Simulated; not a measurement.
N

```
CELL_PARAMETERS angstrom
5.81510 0.00000 0.00000
0.00000 5.81510 0.00000
0.00000 0.00000 5.81510
ATOMIC_POSITIONS crystal
N 0.06390 0.06390 0.06390
N 0.43610 0.93610 0.56390
N 0.56390 0.43610 0.93610
N 0.93610 0.56390 0.43610
N 0.95414 0.95414 0.95414
N 0.54586 0.04586 0.45414
N 0.45414 0.54586 0.04586
N 0.04586 0.45414 0.54586
```

Space group P2₁3; a cell that goes back to a database of computed crystals (as listed there, or changed since), not necessarily the ambient phase.

The calculation used an electronic-structure code, DFT PBEsol, plane waves, PAW.

The density is the valence pseudo-density of a PAW calculation; it isn't the true density close to the nuclei.

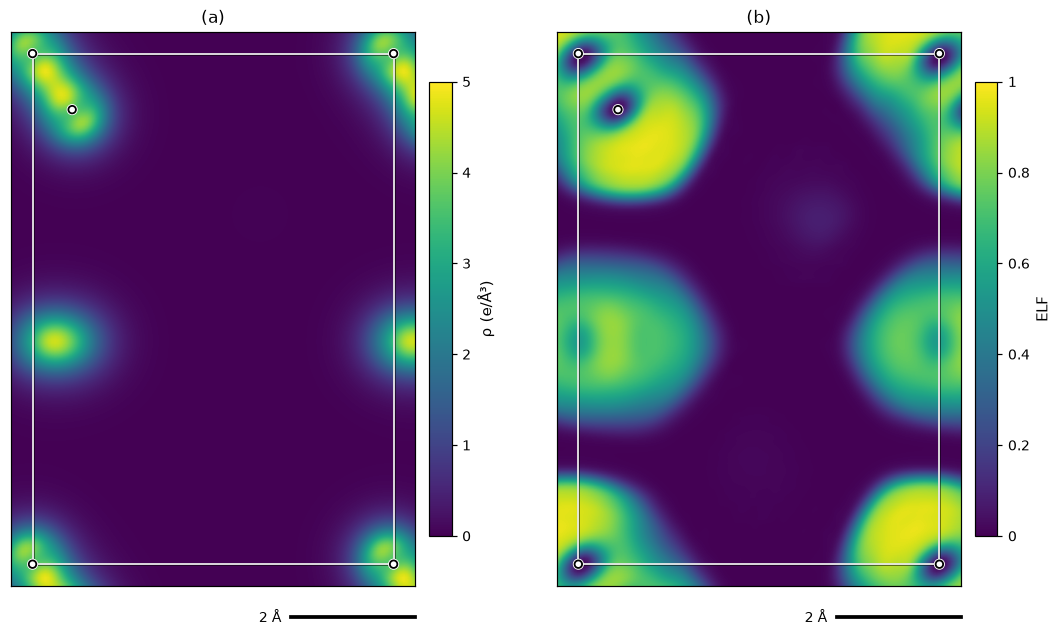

Figure 1. (a) valence pseudo-density; (b) ELF on the (101) plane of the conventional cell. Circles mark the nuclei in the plane (N).

Describe what can be read from this map.

The plane passes through N nuclei. Atoms just off the plane (N, 0.4 Å away) can leave unmarked features too. N–N (1.11 Å): ρ is about 4.5 e/Å³ halfway; the ELF peaks at about 0.85 between the atoms (inside overlapping PAW spheres, so only a guide) (a multiple bond). The density dies away to nearly zero in the voids. The ELF also peaks beside N, away from the bonds: lone-pair regions.

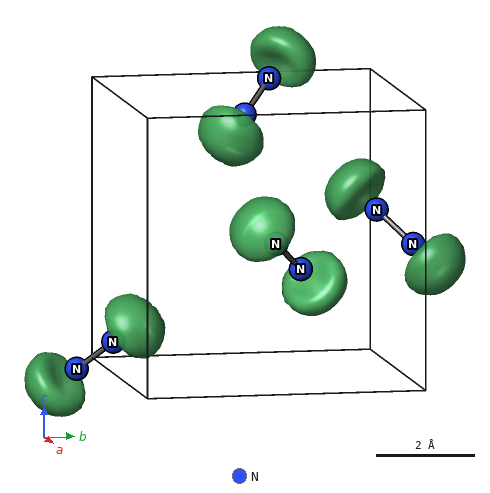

Figure 2. Isosurface of the ELF at 0.9 (green), seen slightly off an axis. Core shells and regions of very low density are left out. Sticks mark near contacts.

Where are the electrons localised?

The ELF exceeds this value in eight lobes on N, pointing away from the bonds (lone pairs), counted in one cell of 8 atoms. Any copies at cell faces, edges or corners count once.

Metal or insulator at this level of theory?

It is gapped, with a Kohn–Sham gap of 7.4 eV on the k-point mesh, an upper bound to the gap of this method.

The run behind this (8 atoms in its input) needed 1.1 s on one thread of Intel Xeon 6975P-C (Granite Rapids). The host was shared, and the program was a development build.
